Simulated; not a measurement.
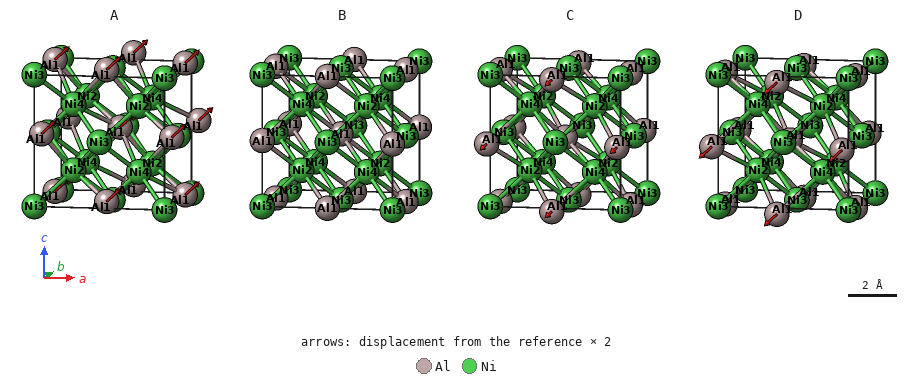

A scan of crystalline AlNi₃ (Fm-3m) along one coordinate. A ball-and-stick model of the conventional cell (4 times the calculation's cell), seen slightly off an axis. Red arrows: displacements from the reference. Lengths and directions refer to the drawn axes.

Level of theory: DFT PBEsol, scalar-relativistic, plane waves, PAW. Set-up: plane-wave cutoff 420 eV; k-point mesh 14 × 14 × 14; occupations gaussian; smearing width 0.15 eV; no spin polarisation. Energies (free energies at the smearing named) are counted from the relaxed crystal.

What is being scanned?

Al1 (one in each cell of 4 atoms) is moved towards the nearest copy of atom 2 (Ni) at 2.423 Å, all else fixed. In the frames the displacement is −0.45 Å (A), 0.00 Å (B), 0.225 Å (C), 0.405 Å (D). Their energies are 1107 meV/cell, 0 meV/cell, 244 meV/cell, 868 meV/cell.

Run times: 9 of the runs behind this (PBEsol single point; inputs of 4 atoms) needed 5 to 24 s of wall time each (median 18 s), on one thread of Intel Xeon 6975P-C (Granite Rapids). The hosts were shared, so the times are rough. The program was a development build.
